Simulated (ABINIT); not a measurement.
**ZrS2: projected density-of-states run (part 2 of 2)**

The same run, continued: ZrS2 (3 atoms in the cell); Kohn-Sham DFT of a periodic cell, PBEsol, DFT+U, JTH PAW PBE v2.0, no spin polarisation (ABINIT 10.8.3); cutoff 544.23 eV, 8×8×5 k-mesh, fermi-dirac of 0.05 eV. The structure derives from a Materials Project entry.

What the program printed, continued
```
 cartesian forces (hartree/bohr) at end:
    1     -0.00000000000000    -0.00000000000000    -0.00000000000000
    2      0.00000000000000     0.00000000000000     0.00397902381101
    3      0.00000000000000     0.00000000000000    -0.00397902381101
 frms,max,avg= 1.8757298E-03 3.9790238E-03   0.000E+00  0.000E+00  0.000E+00 h/b

 cartesian forces (eV/Angstrom) at end:
    1     -0.00000000000000    -0.00000000000000    -0.00000000000000
    2      0.00000000000000     0.00000000000000     0.20460963103837
    3      0.00000000000000     0.00000000000000    -0.20460963103837
 frms,max,avg= 9.6453905E-02 2.0460963E-01   0.000E+00  0.000E+00  0.000E+00 e/A
 length scales=  1.000000000000  1.000000000000  1.000000000000 bohr
              =  0.529177210544  0.529177210544  0.529177210544 angstroms
 Fermi (or HOMO) energy (hartree) =   0.22143   Average Vxc (hartree)=  -0.35541
 Eigenvalues (hartree) for nkpt=  40  k points:
 kpt#   1, nband= 16, wtk=  0.00313, kpt=  0.0000  0.0000  0.0000 (reduced coord)
  -1.64664   -0.83819   -0.83314   -0.83314   -0.26945   -0.21560    0.03901    0.09807
   0.09807    0.19086    0.19086    0.19302    0.27680    0.27680    0.30509    0.39323
      occupation numbers for kpt#   1
   2.00000    2.00000    2.00000    2.00000    2.00000    2.00000    2.00000    2.00000
   2.00000    2.00000    2.00000    2.00000    0.00000    0.00000    0.00000    0.00000
 prteigrs : prtvol=0 or 1, do not print more k-points.

--- !EnergyTerms
iteration_state     : {dtset: 1, }
comment             : Components of total free energy in Hartree
kinetic             :  2.08827438008189E+01
hartree             :  1.80958352578077E+01
xc                  : -1.40363849721342E+01
Ewald energy        : -4.66085508620856E+01
psp_core            :  1.10097015115230E+00
local_psp           : -6.26575401901706E+01
PAW spherical_terms :  1.50310208578505E+01
internal            : -6.81919059567610E+01
'-kT*entropy'       : -1.63898647493522E-09
total_energy        : -6.81919059584000E+01
total_energy_eV     : -1.85559629188364E+03
...

--- !EnergyTermsDC
iteration_state     : {dtset: 1, }
comment             : '"Double-counting" decomposition of free energy'
band_energy         : -7.89554623049259E+00
Ewald energy        : -4.66085508620856E+01
psp_core            :  1.10097015115230E+00
xc_dc               : -1.69223138737213E+01
PAW spherical_terms :  2.13354460239110E+00
internal            : -6.81918962127561E+01
'-kT*entropy'       : -1.63898647493522E-09
total_energy_dc     : -6.81918962143951E+01
total_energy_dc_eV  : -1.85559602673575E+03
...

--- !EnergyTermsWithPAWCore
iteration_state     : {dtset: 1, }
comment             : 'Components of total free energy, including PAW core contributions'
Total energy        : -4.39398694589547E+03
Total energy DC     : -4.39398693615146E+03
Total energy (eV)   : -1.19566475944560E+05
Total energy DC (eV): -1.19566475679412E+05
...

 Cartesian components of stress tensor (hartree/bohr^3)
  sigma(1 1)= -2.75330593E-05  sigma(3 2)=  0.00000000E+00
  sigma(2 2)= -2.75330593E-05  sigma(3 1)=  0.00000000E+00
  sigma(3 3)= -3.85735742E-05  sigma(2 1)=  1.87129083E-14

-Cartesian components of stress tensor (GPa)         [Pressure=  9.1832E-01 GPa]
- sigma(1 1)= -8.10050573E-01  sigma(3 2)=  0.00000000E+00
- sigma(2 2)= -8.10050572E-01  sigma(3 1)=  0.00000000E+00
- sigma(3 3)= -1.13487373E+00  sigma(2 1)=  5.50552770E-10

================================================================================
== DATASET  2 ==================================================================

--- !DatasetInfo
iteration_state: {dtset: 2, }
dimensions: {natom: 3, nkpt: 94, mband: 20, nsppol: 1, nspinor: 1, nspden: 1, mpw: 2073, }
cutoff_energies: {ecut:  20.0, pawecutdg:  40.0, }
electrons: {nelect:   2.40000000E+01, charge:   0.00000000E+00, occopt:   3.00000000E+00, tsmear:   1.83746611E-03, }
meta: {optdriver: 0, ionmov: 0, optcell: 0, iscf: -3, paral_kgb: 0, }
...

 mkfilename : getden/=0, take file _DEN from output of DATASET   1.

 Real(R)+Recip(G) space primitive vectors, cartesian coordinates (Bohr,Bohr^-1):
 R(1)=  6.9757020  0.0000000  0.0000000  G(1)=  0.1433547  0.0827659  0.0000000
 R(2)= -3.4878510  6.0411352  0.0000000  G(2)=  0.0000000  0.1655318  0.0000000
 R(3)=  0.0000000  0.0000000 11.4159810  G(3)=  0.0000000  0.0000000  0.0875965
 Unit cell volume ucvol=  4.8108267E+02 bohr^3
 Angles (23,13,12)=  9.00000000E+01  9.00000000E+01  1.20000000E+02 degrees

 Coarse grid specifications (used for wave-functions):

 getcut: wavevector=  0.0000  0.0000  0.0000  ngfft=  30  30  48
         ecut(hartree)=     20.000   => boxcut(ratio)=   2.08856

 Fine grid specifications (used for densities):

 getcut: wavevector=  0.0000  0.0000  0.0000  ngfft=  40  40  72
         ecut(hartree)=     40.000   => boxcut(ratio)=   2.01408
--------------------------------------------------------------------------------

 ******************************************
 DFT+U Method used: FLL
 ******************************************

================================================================================

--- !BeginCycle
iteration_state: {dtset: 2, }
solver: {iscf: -3, nstep: 100, nline: 4, wfoptalg: 10, }
tolerances: {tolwfr: 1.00E-10, }
...

     iter   Etot(hartree)      deltaE(h)  residm     vres2
 Non-SCF case, kpt    1 (  0.00000  0.00000  0.00000), residuals and eigenvalues=
  6.67E-11  8.15E-11  4.12E-11  8.26E-11  2.92E-11  3.30E-11  4.46E-11  1.90E-11
  4.12E-11  1.85E-11  6.22E-11  5.67E-11  5.00E-11  9.85E-11  2.59E-11  6.27E-11
  4.89E-10  1.93E-10  8.17E-10  1.18E-08
 -1.6466E+00 -8.3819E-01 -8.3314E-01 -8.3314E-01 -2.6945E-01 -2.1560E-01
  3.9013E-02  9.8066E-02  9.8066E-02  1.9086E-01  1.9086E-01  1.9302E-01
  2.7680E-01  2.7680E-01  3.0509E-01  3.9295E-01  3.9295E-01  3.9512E-01
  3.9866E-01  5.3598E-01
 prteigrs : prtvol=0 or 1, do not print more k-points.

--- !ResultsGS
iteration_state: {dtset: 2, }
comment   : Summary of ground state results
lattice_vectors:
- [  6.9757020,   0.0000000,   0.0000000, ]
- [ -3.4878510,   6.0411352,   0.0000000, ]
- [  0.0000000,   0.0000000,  11.4159810, ]
lattice_lengths: [   6.97570,    6.97570,   11.41598, ]
lattice_angles: [ 90.000,  90.000, 120.000, ] # degrees, (23, 13, 12)
lattice_volume:   4.8108267E+02
convergence: {deltae:  0.000E+00, res2:  0.000E+00, residm:  9.995E-11, diffor:  0.000E+00, }
etotal    :  -6.81918962E+01
entropy   :   0.00000000E+00
fermie    :   2.21382293E-01
cartesian_stress_tensor: null
pressure_GPa: null
xred      :
- [  0.0000E+00,   0.0000E+00,   0.0000E+00, Zr]
- [  3.3333E-01,   6.6667E-01,   2.3791E-01,  S]
- [  6.6667E-01,   3.3333E-01,   7.6209E-01,  S]
cartesian_forces: null
force_length_stats: {min: null, max: null, mean: null, }
...

 Integrated electronic density in atomic spheres:
 ------------------------------------------------
 Atom  Sphere_radius  Integrated_density
    1        2.22030          8.76997642
    2        1.90380          3.60183352
    3        1.90380          3.60183352

 ---------- DFT+U DATA ---------------------------------------------------

 ====== For Atom     1, occupations for correlated orbitals. lpawu =   2

 == Occupation matrix for correlated orbitals:

 Up component only...
     0.08309    0.00000    0.00000   -0.04499    0.00000
     0.00000    0.10654    0.00000    0.00000   -0.04499
     0.00000    0.00000    0.04624    0.00000    0.00000
    -0.04499    0.00000    0.00000    0.10654    0.00000
     0.00000   -0.04499    0.00000    0.00000    0.08309

================================================================================

 ----iterations are completed or convergence reached----

 Mean square residual over all n,k,spin=   53.557E-12; max=  99.949E-12
 reduced coordinates (array xred) for    3 atoms
       0.000000000000      0.000000000000      0.000000000000
       0.333333333333      0.666666666667      0.237909970000
       0.666666666667      0.333333333333      0.762090030000

 cartesian coordinates (angstrom) at end:
    1      0.00000000000000     0.00000000000000     0.00000000000000
    2     -0.00000000001764     2.13122070733856     1.43723244924514
    3      1.84569127362720     1.06561035366928     4.60384455667074
 length scales=  1.000000000000  1.000000000000  1.000000000000 bohr
              =  0.529177210544  0.529177210544  0.529177210544 angstroms
 Eigenvalues (hartree) for nkpt=  94  k points:
 kpt#   1, nband= 20, wtk=  0.00118, kpt=  0.0000  0.0000  0.0000 (reduced coord)
  -1.64664   -0.83819   -0.83314   -0.83314   -0.26945   -0.21560    0.03901    0.09807
   0.09807    0.19086    0.19086    0.19302    0.27680    0.27680    0.30509    0.39295
   0.39295    0.39512    0.39866    0.53598
      occupation numbers for kpt#   1
   2.00000    2.00000    2.00000    2.00000    2.00000    2.00000    2.00000    2.00000
   2.00000    2.00000    2.00000    2.00000    0.00000    0.00000    0.00000    0.00000
   0.00000    0.00000    0.00000    0.00000
 prteigrs : prtvol=0 or 1, do not print more k-points.

--- !EnergyTerms
iteration_state     : {dtset: 2, }
comment             : Components of total free energy in Hartree
kinetic             :  2.08823729222688E+01
hartree             :  1.80958334349903E+01
xc                  : -1.40363828513473E+01
Ewald energy        : -4.66085508620856E+01
psp_core            :  1.10097015115230E+00
local_psp           : -6.26575399558002E+01
PAW spherical_terms :  1.50310300695119E+01
internal            : -6.81922670913098E+01
'-kT*entropy'       : -1.17206504599706E-09
total_energy        : -6.81922670924819E+01
total_energy_eV     : -1.85560611884262E+03
...

--- !EnergyTermsDC
iteration_state     : {dtset: 2, }
comment             : '"Double-counting" decomposition of free energy'
band_energy         : -7.89557809398855E+00
Ewald energy        : -4.66085508620856E+01
psp_core            :  1.10097015115230E+00
xc_dc               : -1.69223126689856E+01
PAW spherical_terms :  2.13354557026648E+00
internal            : -6.81919259036410E+01
'-kT*entropy'       : -1.17206504599706E-09
total_energy_dc     : -6.81919259048131E+01
total_energy_dc_eV  : -1.85559683465319E+03
...

--- !EnergyTermsWithPAWCore
iteration_state     : {dtset: 2, }
comment             : 'Components of total free energy, including PAW core contributions'
Total energy        : -4.39398730702955E+03
Total energy DC     : -4.39398696584188E+03
Total energy (eV)   : -1.19566485771519E+05
Total energy DC (eV): -1.19566476487330E+05
...

== END DATASET(S) ==============================================================
================================================================================

 -outvars: echo values of variables after computation  --------
            acell      1.0000000000E+00  1.0000000000E+00  1.0000000000E+00 Bohr
           etotal1    -6.8191896214E+01
           etotal2    -6.8191896214E+01
            fcart1    -5.1467129905E-29 -2.9714561306E-29 -0.0000000000E+00
                       2.5733564953E-29  1.4857280653E-29  3.9790238110E-03
                       2.5733564953E-29  1.4857280653E-29 -3.9790238110E-03
            rprim      6.9757020403E+00  0.0000000000E+00  0.0000000000E+00
                      -3.4878510202E+00  6.0411351761E+00  0.0000000000E+00
                       0.0000000000E+00  0.0000000000E+00  1.1415981047E+01
           strten1    -2.7533059341E-05 -2.7533059318E-05 -3.8573574200E-05
                       0.0000000000E+00  0.0000000000E+00  1.8712908297E-14
           xangst      0.0000000000E+00  0.0000000000E+00  0.0000000000E+00
                      -1.7639701785E-11  2.1312207073E+00  1.4372324492E+00
                       1.8456912736E+00  1.0656103537E+00  4.6038445567E+00
             xred      0.0000000000E+00  0.0000000000E+00  0.0000000000E+00
                       3.3333333333E-01  6.6666666667E-01  2.3790997000E-01
                       6.6666666667E-01  3.3333333333E-01  7.6209003000E-01
 Calculation completed.
```

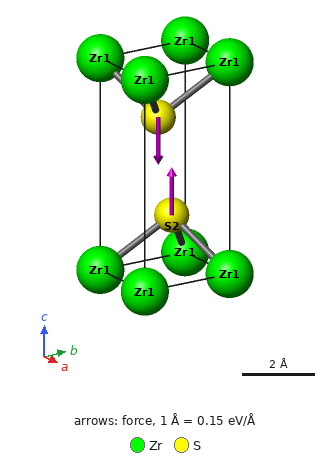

Fig. 1: Forces on the atoms as pink arrows (ball-and-stick view of the cell of the calculation, seen slightly off an axis; atoms are numbered from 1 in the order of the input). The largest act on S2, S3 (0.20 eV/Å). The geometry is not a stationary point of this energy.

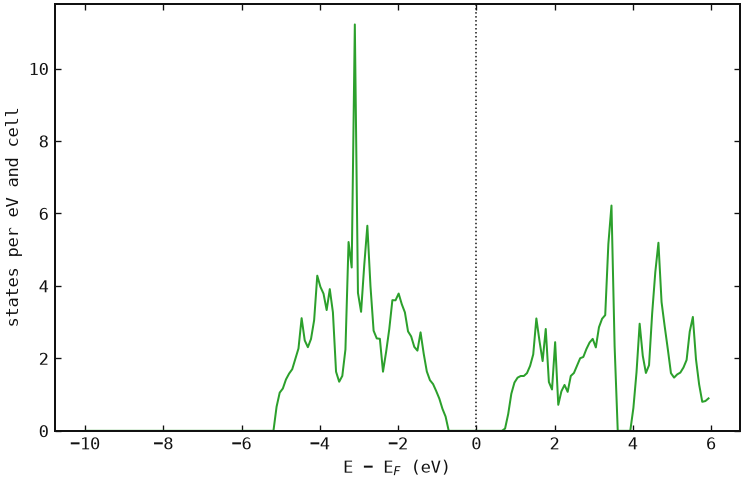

Fig. 2: Density of states from the levels on the mesh of the run, whose fine structure reflects that mesh, with energies from the Fermi level of the run. At the top of the window the curve may fall because the computed bands end.

The run was set up as follows.

The input
```
ndtset 2

pp_dirpath "./"
pseudos "Zr.GGA_PBE-JTH.xml, S.GGA_PBE-JTH.xml"

acell 3*1.0
rprim
     6.9757020403     0.0000000000     0.0000000000
    -3.4878510202     6.0411351761     0.0000000000
     0.0000000000     0.0000000000    11.4159810467
ntypat 2
znucl 40 16
natom 3
typat 1 2 2
xred
     0.0000000000     0.0000000000     0.0000000000
     0.3333333333     0.6666666667     0.2379099700
     0.6666666667     0.3333333333     0.7620900300

ecut 20.0
pawecutdg 40.0
pawxcdev 0

ixc -116133

occopt 3
tsmear 0.05 eV

usepawu 1
lpawu 2 -1
upawu 6.0 0.0 eV
jpawu 0.0 0.0 eV

nstep 100

iomode 3
prtwf 0
prteig 0
prtebands 0
prtden1 1

kptopt1 1
ngkpt1 8 8 5
nshiftk1 1
shiftk1 0.0 0.0 0.0
nband1 16
tolvrs1 1.0e-9

iscf2 -3
getden2 1
nband2 20
nbdbuf2 4
tolwfr2 1.0e-10
kptopt2 1
ngkpt2 11 11 7
nshiftk2 1
shiftk2 0.0 0.0 0.0
prtdos2 3
dosdeltae2 0.02 eV
natsph 3
iatsph 1 2 3
```

Run as:
```bash
abinit run.abi > log 2>&1
```

Summary

| quantity | value |
| --- | --- |
| outcome | converged |
| space group (tolerance 0.01 Å) | P-3m1 (164) |
| electrons treated | 24 |
| free energy | −1855.5960 eV |
| Fermi energy | 6.025 eV |
| gap on the k-point mesh | 1.44 eV |
| pressure | 0.92 GPa |
| largest force (length of the vector) | 0.205 eV/Å |
| hardware | 1 thread of Arm Neoverse V1, 24 GiB of memory available, shared host |
